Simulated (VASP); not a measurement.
Geometry relaxation of C (part 2 of 2)

C (4 atoms in the cell); Kohn-Sham DFT of a periodic cell, r2SCAN, VASP PAW PBE potentials, recommended (VASP 6.6.1); cutoff 600 eV, 10×10×10 k-mesh, Gaussian smearing of 0.02 eV. The structure derives from a Materials Project entry. The run did not end well.

Geometry of the input (Å; fractional positions):
```
1.2332  0.7120  8.2826
-1.2332  0.7120  8.2826
0.0000  -1.4240  8.2826
C  0.0872  0.0872  0.0872
C  0.7539  0.7539  0.7539
C  0.2461  0.2461  0.2461
C  0.9128  0.9128  0.9128
```

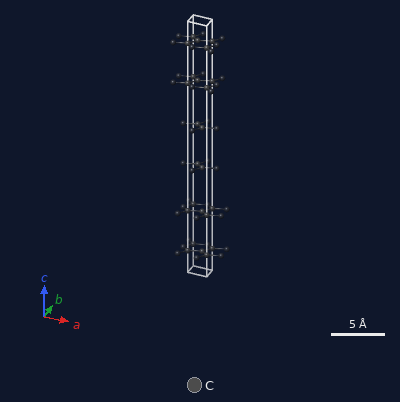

Fig. 1: The starting structure (ball-and-stick view of the cell 3 times as large as that of the calculation, set on its symmetry axes, seen slightly off an axis; neighbours outside the cell are drawn fainter). An atom can appear more than once, as a periodic image.

### Parts of OUTCAR, continued
```
 -----------------------------------------------------------------------------
  energy-cutoff  :      600.00
  volume of cell :       43.63
      direct lattice vectors                 reciprocal lattice vectors
     1.233188098  0.711981480  8.282615102     0.405453151  0.234088486  0.040244938
    -1.233188098  0.711981480  8.282615102    -0.405453151  0.234088486  0.040244938
     0.000000000 -1.423962960  8.282615102     0.000000000 -0.468176972  0.040244938

 POSITION                                       TOTAL-FORCE (eV/Angst)
 -----------------------------------------------------------------------------------
      0.00000      0.00000      2.16606         0.000000      0.000000      0.000766
      0.00000      0.00000     18.73155         0.000000     -0.000000     -0.008775
      0.00000      0.00000      6.11630         0.000000      0.000000      0.008775
      0.00000      0.00000     22.68178         0.000000     -0.000000     -0.000766
 -----------------------------------------------------------------------------------
    total drift:                                0.000000      0.000000      0.000000

  FREE ENERGIE OF THE ION-ELECTRON SYSTEM (eV)
  ---------------------------------------------------
  free  energy   TOTEN  =       -39.7390754834 eV

  energy  without entropy=      -39.7390754834  energy(sigma->0) =      -39.73907548

--------------------------------------- Ionic step        2  -------------------------------------------

 number of electron      16.0000000 magnetization

------------------------ aborting loop because EDIFF is reached ----------------------------------------

  FORCE on cell =-STRESS in cart. coord.  units (eV):
  Direction    XX          YY          ZZ          XY          YZ          ZX
  --------------------------------------------------------------------------------------
  -------------------------------------------------------------------------------------
  Total        2.6405899      2.6405899     -0.2706407      0.0000000     -0.0000000      0.0000000
  in kB       99.8512019     99.8512019    -10.2340013      0.0000000     -0.0000000      0.0000000
  external PRESSURE =      63.1561342 kB  Pullay stress =       0.0000000 kB

 VOLUME and BASIS-vectors are now :
 -----------------------------------------------------------------------------
  energy-cutoff  :      600.00
  volume of cell :       42.37
      direct lattice vectors                 reciprocal lattice vectors
     1.217125108  0.702707509  8.256522795     0.410804113  0.237177865  0.040372121
    -1.217125108  0.702707509  8.256522795    -0.410804113  0.237177865  0.040372121
     0.000000000 -1.405415018  8.256522795     0.000000000 -0.474355730  0.040372121

 POSITION                                       TOTAL-FORCE (eV/Angst)
 -----------------------------------------------------------------------------------
      0.00000      0.00000      2.15928         0.000000     -0.000000     -0.006798
      0.00000      0.00000     18.67212         0.000000     -0.000000     -0.000398
      0.00000      0.00000      6.09745         0.000000      0.000000      0.000398
      0.00000      0.00000     22.61029         0.000000      0.000000      0.006798
 -----------------------------------------------------------------------------------
    total drift:                                0.000000      0.000000     -0.000000

  FREE ENERGIE OF THE ION-ELECTRON SYSTEM (eV)
  ---------------------------------------------------
  free  energy   TOTEN  =       -39.7200144121 eV

  energy  without entropy=      -39.7200144121  energy(sigma->0) =      -39.72001441

--------------------------------------- Ionic step        3  -------------------------------------------

 number of electron      16.0000000 magnetization

------------------------ aborting loop because EDIFF is reached ----------------------------------------

  FORCE on cell =-STRESS in cart. coord.  units (eV):
  Direction    XX          YY          ZZ          XY          YZ          ZX
  --------------------------------------------------------------------------------------
  -------------------------------------------------------------------------------------
  Total        0.0250420      0.0250420     -0.2648005      0.0000000     -0.0000000      0.0000000
  in kB        0.9277504      0.9277504     -9.8102741      0.0000000     -0.0000000      0.0000000
  external PRESSURE =      -2.6515911 kB  Pullay stress =       0.0000000 kB

 VOLUME and BASIS-vectors are now :
 -----------------------------------------------------------------------------
  energy-cutoff  :      600.00
  volume of cell :       43.25
      direct lattice vectors                 reciprocal lattice vectors
     1.228297141  0.709157685  8.274670358     0.407067625  0.235020603  0.040283579
    -1.228297141  0.709157685  8.274670358    -0.407067625  0.235020603  0.040283579
     0.000000000 -1.418315370  8.274670358     0.000000000 -0.470041206  0.040283579

 POSITION                                       TOTAL-FORCE (eV/Angst)
 -----------------------------------------------------------------------------------
      0.00000      0.00000      2.16400         0.000000     -0.000000     -0.001508
      0.00000      0.00000     18.71345         0.000000     -0.000000     -0.006206
      0.00000      0.00000      6.11056         0.000000      0.000000      0.006206
      0.00000      0.00000     22.66001         0.000000      0.000000      0.001508
 -----------------------------------------------------------------------------------
    total drift:                                0.000000     -0.000000     -0.000000

  FREE ENERGIE OF THE ION-ELECTRON SYSTEM (eV)
  ---------------------------------------------------
  free  energy   TOTEN  =       -39.7435550539 eV

  energy  without entropy=      -39.7435550539  energy(sigma->0) =      -39.74355505

--------------------------------------- Ionic step        4  -------------------------------------------

 number of electron      16.0000000 magnetization

------------------------ aborting loop because EDIFF is reached ----------------------------------------

  FORCE on cell =-STRESS in cart. coord.  units (eV):
  Direction    XX          YY          ZZ          XY          YZ          ZX
  --------------------------------------------------------------------------------------
  -------------------------------------------------------------------------------------
  Total        0.0463167      0.0463167     -0.2597512     -0.0000000     -0.0000000      0.0000000
  in kB        1.7162393      1.7162393     -9.6249259     -0.0000000     -0.0000000      0.0000000
  external PRESSURE =      -2.0641491 kB  Pullay stress =       0.0000000 kB

 VOLUME and BASIS-vectors are now :
 -----------------------------------------------------------------------------
  energy-cutoff  :      600.00
  volume of cell :       43.24
      direct lattice vectors                 reciprocal lattice vectors
     1.228199322  0.709101209  8.274511463     0.407100046  0.235039321  0.040284352
    -1.228199322  0.709101209  8.274511463    -0.407100046  0.235039321  0.040284352
     0.000000000 -1.418202418  8.274511463     0.000000000 -0.470078642  0.040284352

 POSITION                                       TOTAL-FORCE (eV/Angst)
 -----------------------------------------------------------------------------------
      0.00000      0.00000      2.16396         0.000000     -0.000000     -0.001580
      0.00000      0.00000     18.71309         0.000000     -0.000000     -0.006194
      0.00000      0.00000      6.11044         0.000000      0.000000      0.006194
      0.00000      0.00000     22.65958         0.000000      0.000000      0.001580
 -----------------------------------------------------------------------------------
    total drift:                               -0.000000      0.000000     -0.000000

  FREE ENERGIE OF THE ION-ELECTRON SYSTEM (eV)
  ---------------------------------------------------
  free  energy   TOTEN  =       -39.7435522409 eV

  energy  without entropy=      -39.7435522409  energy(sigma->0) =      -39.74355224

--------------------------------------- Ionic step        5  -------------------------------------------

 number of electron      16.0000000 magnetization

------------------------ aborting loop because EDIFF is reached ----------------------------------------

  FORCE on cell =-STRESS in cart. coord.  units (eV):
  Direction    XX          YY          ZZ          XY          YZ          ZX
  --------------------------------------------------------------------------------------
  -------------------------------------------------------------------------------------
  Total        0.0465789      0.0465789     -0.2618570      0.0000000     -0.0000000      0.0000000
  in kB        1.7308463      1.7308463     -9.7304568      0.0000000     -0.0000000      0.0000000
  external PRESSURE =      -2.0895881 kB  Pullay stress =       0.0000000 kB

 VOLUME and BASIS-vectors are now :
 -----------------------------------------------------------------------------
  energy-cutoff  :      600.00
  volume of cell :       43.12
      direct lattice vectors                 reciprocal lattice vectors
     1.228194364  0.709098347  8.251191753     0.407101689  0.235040270  0.040398205
    -1.228194364  0.709098347  8.251191753    -0.407101689  0.235040270  0.040398205
     0.000000000 -1.418196693  8.251191753     0.000000000 -0.470080539  0.040398205

 POSITION                                       TOTAL-FORCE (eV/Angst)
 -----------------------------------------------------------------------------------
      0.00000      0.00000      2.15779        -0.000000     -0.000000     -0.005676
      0.00000      0.00000     18.66008        -0.000000     -0.000000     -0.003046
      0.00000      0.00000      6.09349         0.000000      0.000000      0.003046
      0.00000      0.00000     22.59578         0.000000      0.000000      0.005676
 -----------------------------------------------------------------------------------
    total drift:                                0.000000      0.000000      0.000000

  FREE ENERGIE OF THE ION-ELECTRON SYSTEM (eV)
  ---------------------------------------------------
  free  energy   TOTEN  =       -39.7442990985 eV

  energy  without entropy=      -39.7442990985  energy(sigma->0) =      -39.74429910

--------------------------------------- Ionic step        6  -------------------------------------------

 number of electron      16.0000000 magnetization

------------------------ aborting loop because EDIFF is reached ----------------------------------------

  FORCE on cell =-STRESS in cart. coord.  units (eV):
  Direction    XX          YY          ZZ          XY          YZ          ZX
  --------------------------------------------------------------------------------------
  -------------------------------------------------------------------------------------
  Total        0.0465032      0.0465032     -0.2566531      0.0000000     -0.0000000      0.0000000
  in kB        1.7428513      1.7428513     -9.6188686      0.0000000     -0.0000000      0.0000000
  external PRESSURE =      -2.0443887 kB  Pullay stress =       0.0000000 kB

 VOLUME and BASIS-vectors are now :
 -----------------------------------------------------------------------------
  energy-cutoff  :      600.00
  volume of cell :       42.75
      direct lattice vectors                 reciprocal lattice vectors
     1.228179491  0.709089760  8.181232624     0.407106619  0.235043116  0.040743657
    -1.228179491  0.709089760  8.181232624    -0.407106619  0.235043116  0.040743657
     0.000000000 -1.418179519  8.181232624     0.000000000 -0.470086232  0.040743657

 POSITION                                       TOTAL-FORCE (eV/Angst)
 -----------------------------------------------------------------------------------
      0.00000      0.00000      2.13931        -0.000000     -0.000000     -0.017961
      0.00000      0.00000     18.50106         0.000000      0.000000      0.006224
      0.00000      0.00000      6.04264        -0.000000     -0.000000     -0.006224
      0.00000      0.00000     22.40439         0.000000      0.000000      0.017961
 -----------------------------------------------------------------------------------
    total drift:                                0.000000      0.000000     -0.000000

  FREE ENERGIE OF THE ION-ELECTRON SYSTEM (eV)
  ---------------------------------------------------
  free  energy   TOTEN  =       -39.7465327017 eV

  energy  without entropy=      -39.7465327017  energy(sigma->0) =      -39.74653270

--------------------------------------- Ionic step        7  -------------------------------------------

 number of electron      16.0000000 magnetization

 E-fermi :   2.4876     XC(G=0):  -9.8342     alpha+bet : -9.5413

 val. band max:        2.3574653977   @ k =  -0.3000   0.3000   0.0000
 cond. band min:       4.1347837546   @ k =  -0.2000   0.5000   0.2000
 fundamental gap:      1.7773183569
 Fermi energy:         2.4876315852

 k-point     1 :       0.0000    0.0000    0.0000
  band No.  band energies     occupation
      1     -17.6657      2.00000
      2     -17.5980      2.00000
      3      -5.2789      2.00000
      4      -4.5280      2.00000
      5      -0.0067      2.00000
      6      -0.0067      2.00000
      7      -0.0030      2.00000
      8      -0.0030      2.00000
      9       6.5066      0.00000
     10      10.6344      0.00000
     11      11.9322      0.00000
     12      11.9323      0.00000

 k-point     2 :       0.1000    0.0000    0.0000
  band No.  band energies     occupation
      1     -17.4139      2.00000
      2     -17.3476      2.00000
      3      -4.9742      2.00000
      4      -4.2344      2.00000
      5      -1.0007      2.00000
      6      -0.9945      2.00000
      7      -0.5157      2.00000
      8      -0.5115      2.00000
      9       6.8302      0.00000
     10      10.8956      0.00000
     11      12.0307      0.00000
     12      12.0343      0.00000

 k-point     3 :       0.2000    0.0000    0.0000
  band No.  band energies     occupation
      1     -16.6626      2.00000
      2     -16.6004      2.00000
      3      -4.0712      2.00000
      4      -3.3661      2.00000
      5      -3.3493      2.00000
      6      -3.3373      2.00000
      7      -1.6040      2.00000
      8      -1.5994      2.00000
      9       7.8007      0.00000
     10      11.5830      0.00000
     11      11.8826      0.00000
     12      11.8992      0.00000

 k-point     4 :       0.3000    0.0000    0.0000
  band No.  band energies     occupation
      1     -15.4262      2.00000
      2     -15.3703      2.00000
      3      -6.1519      2.00000
      4      -6.1321      2.00000
      5      -2.6595      2.00000
      6      -2.6550      2.00000
      7      -2.6157      2.00000
      8      -1.9721      2.00000
      9       9.3626      0.00000
     10       9.3952      0.00000
     11       9.7225      0.00000
     12      11.4748      0.00000

 k-point     5 :       0.4000    0.0000    0.0000
  band No.  band energies     occupation
      1     -13.7451      2.00000
      2     -13.6970      2.00000
      3      -8.9003      2.00000
      4      -8.8720      2.00000
      5      -3.3724      2.00000
      6      -3.3676      2.00000
      7      -0.7728      2.00000
      8      -0.2338      2.00000
      9       6.3875      0.00000
     10       6.8696      0.00000
     11      11.0538      0.00000
     12      11.1342      0.00000

 [... the levels of 18 k-points are left out ...]

 k-point    24 :       0.4000    0.3000   -0.0000
  band No.  band energies     occupation
      1     -14.4526      2.00000
      2     -14.4093      2.00000
      3      -7.4599      2.00000
      4      -7.4455      2.00000
      5      -3.8405      2.00000
      6      -3.8282      2.00000
      7      -1.4550      2.00000
      8      -0.9727      2.00000
      9       7.7831      0.00000
     10       7.9938      0.00000
     11      10.9298      0.00000
     12      12.3217      0.00000

 [... further k-points ...]

------------------------ aborting loop because EDIFF is reached ----------------------------------------

  FORCE on cell =-STRESS in cart. coord.  units (eV):
  Direction    XX          YY          ZZ          XY          YZ          ZX
  --------------------------------------------------------------------------------------
  -------------------------------------------------------------------------------------
  Total        0.0444514      0.0444514     -0.2463149      0.0000000     -0.0000000     -0.0000000
  in kB        1.6950248      1.6950248     -9.3924935      0.0000000     -0.0000000     -0.0000000
  external PRESSURE =      -2.0008146 kB  Pullay stress =       0.0000000 kB

 VOLUME and BASIS-vectors are now :
 -----------------------------------------------------------------------------
  energy-cutoff  :      600.00
  volume of cell :       42.02
      direct lattice vectors                 reciprocal lattice vectors
     1.228149745  0.709072586  8.041314366     0.407116479  0.235048809  0.041452593
    -1.228149745  0.709072586  8.041314366    -0.407116479  0.235048809  0.041452593
     0.000000000 -1.418145171  8.041314366     0.000000000 -0.470097618  0.041452593

 POSITION                                       TOTAL-FORCE (eV/Angst)
 -----------------------------------------------------------------------------------
      0.00000      0.00000      2.10234        -0.000000     -0.000000     -0.042709
      0.00000      0.00000     18.18303         0.000000      0.000000      0.023790
      0.00000      0.00000      5.94091        -0.000000     -0.000000     -0.023790
      0.00000      0.00000     22.02160         0.000000      0.000000      0.042709
 -----------------------------------------------------------------------------------
    total drift:                                0.000000     -0.000000      0.000000

  FREE ENERGIE OF THE ION-ELECTRON SYSTEM (eV)
  ---------------------------------------------------
  free  energy   TOTEN  =       -39.7509096977 eV

  energy  without entropy=      -39.7509096977  energy(sigma->0) =      -39.75090970

--------------------------------------- Ionic step        8  -------------------------------------------

 number of electron      16.0000000 magnetization

 Free energy of the ion-electron system (eV)
  ---------------------------------------------------
  ext. energy  EPLUGINS =         0.00000000
  ---------------------------------------------------
  free energy    TOTEN  =       -39.75320153 eV

  energy without entropy =      -39.75320153  energy(sigma->0) =      -39.75320153

------------------------ aborting loop because hard stop was set ---------------------------------------
```

### What the run reported

| quantity | value |
| --- | --- |
| outcome | stopped at the time limit |
| space group (tolerance 0.01 Å) | R-3m (166) |
| hardware | 2 threads of Intel Xeon (Granite Rapids), 64 GiB of memory available, shared host |

### What went wrong

The run was cut off by its time limit, so the output is incomplete.
